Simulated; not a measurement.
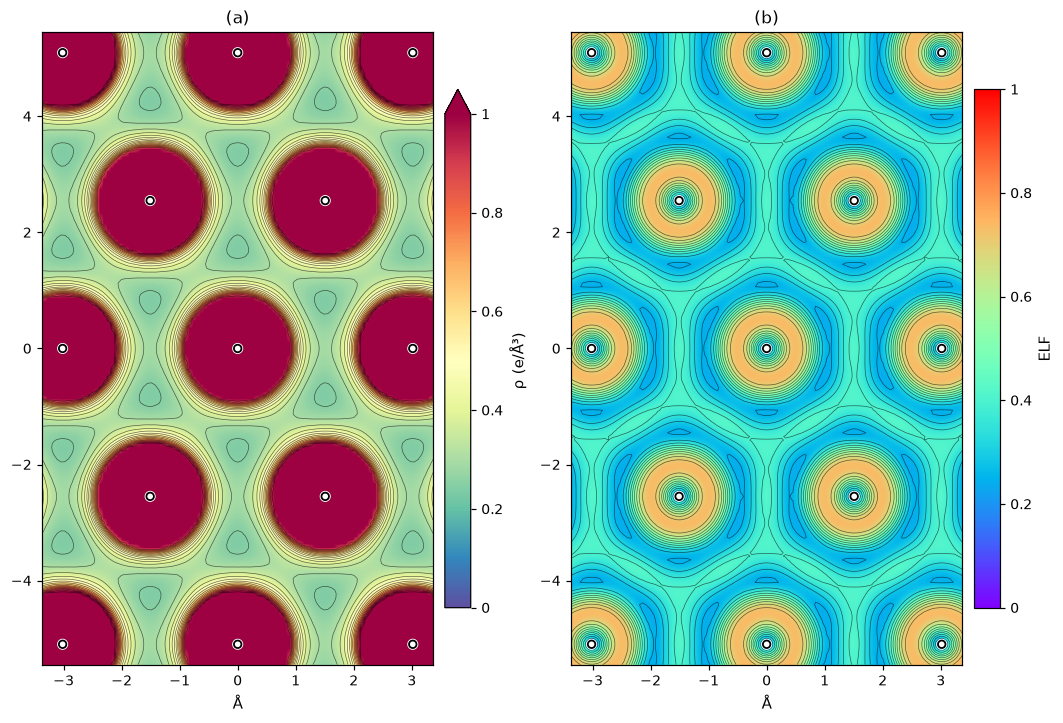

The picture shows: Re. (a) valence charge density (pseudo); (b) ELF on the (011̄) plane of the conventional cell. Circles mark the nuclei in the plane (Re).

Space group I4/mmm; changed on purpose from its base cell (strain +0.080 along x and y, +0.040 along z, atoms carried along); computed pressure about −55 GPa in this cell; computed without spin polarisation.

Computed with DFT PBEsol, scalar-relativistic, plane waves, PAW.

Core electrons are frozen (PAW), and the valence fields are smoothed inside the atomic spheres.

```xyz
2
Lattice="2.1330 -2.1330 0.0000 2.1330 2.1330 0.0000 0.0000 0.0000 4.1080" Properties=species:S:1:pos:R:3 pbc="T T T"
Re    0.0000    0.0000    0.0000
Re    2.1330    0.0000    2.0540
```

Read the bonding off the picture.

Atoms in the plane: Re. Re–Re (2.96 Å): ρ is about 0.31 e/Å³ halfway; the ELF is about 0.40 at the midpoint. Re–Re (3.02 Å): ρ at the midpoint is about 0.29 e/Å³; the ELF is about 0.40 at the midpoint. Between the atoms the lowest density in this plane is 0.24 e/Å³. The features right at Re lie inside the PAW spheres, where the map follows smoothed inner orbitals and isn't to be read closely.

Time and hardware: the PBEsol single point behind this needed 12 s of wall time on one thread of Arm Neoverse V1, with a peak memory of 0.4 GiB. Command: `dft run input.yaml --threads 1 --pin off --max-ram 2560MiB --backend cpu --events-out ev --progress --plain --runs-dir out`. The host was shared, and the program was a development build.
